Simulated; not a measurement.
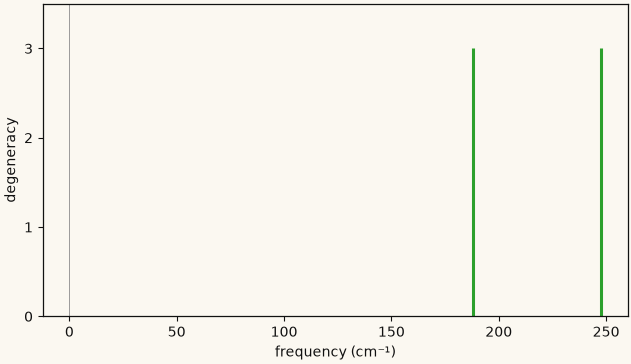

Plotted: zone-centre optical phonon frequencies (the three acoustic modes are left out) for BaF₂, space group Fm-3m (No. 225).

Cell as given: a = 4.317 Å, b = 4.317 Å, c = 4.317 Å, α = 60.00°, β = 60.00°, γ = 60.00°; 3 atoms.

Computed with an electronic-structure code: harmonic phonon frequencies at the zone centre with atoms at rest in the given cell, without the long-range term of polar modes, the three translations left out, imaginary frequencies are negative; plane waves with PAW datasets, Γ-centred k mesh. Level: PBEsol, no spin polarisation.

```csv
setting,value
wave cutoff,420 eV
k mesh,6×6×6
occupations,fixed
pressure,1 GPa
phonon method,linear response
```

This calculation gives: highest mode 247.7 cm⁻¹ and lowest optical mode 188.2 cm⁻¹.

Now the level changes from PBEsol to PBE, and the cell is that level's own (19.96 against 18.97 Å³/atom). How do these quantities change?

The highest mode falls from 247.7 to 236.4 cm⁻¹ (−4.6 %) and the lowest optical mode falls from 188.2 to 172.4 cm⁻¹ (−8.4 %).

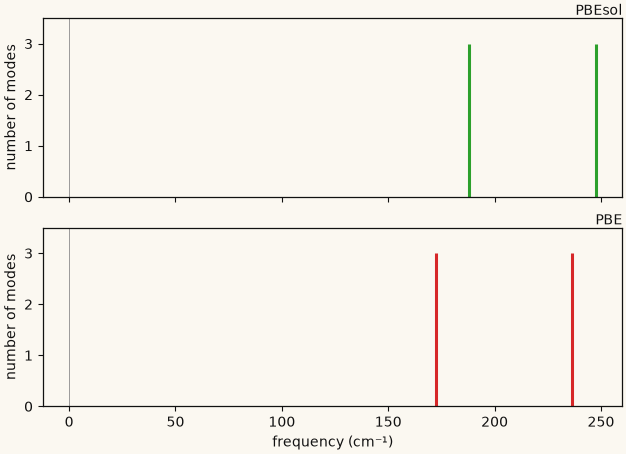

The two results together.

Wall times: PBEsol phonon run, 38 s; PBE phonon run, 39 s. They ran on one thread of Arm Neoverse N1. Launch command: `dft run input.yaml --threads 1 --pin off --max-ram 1228MiB --backend cpu --events-out ev --progress --plain --runs-dir out`. This isn't a like-for-like benchmark. The hosts were shared, so the times are rough. The program was a development build.
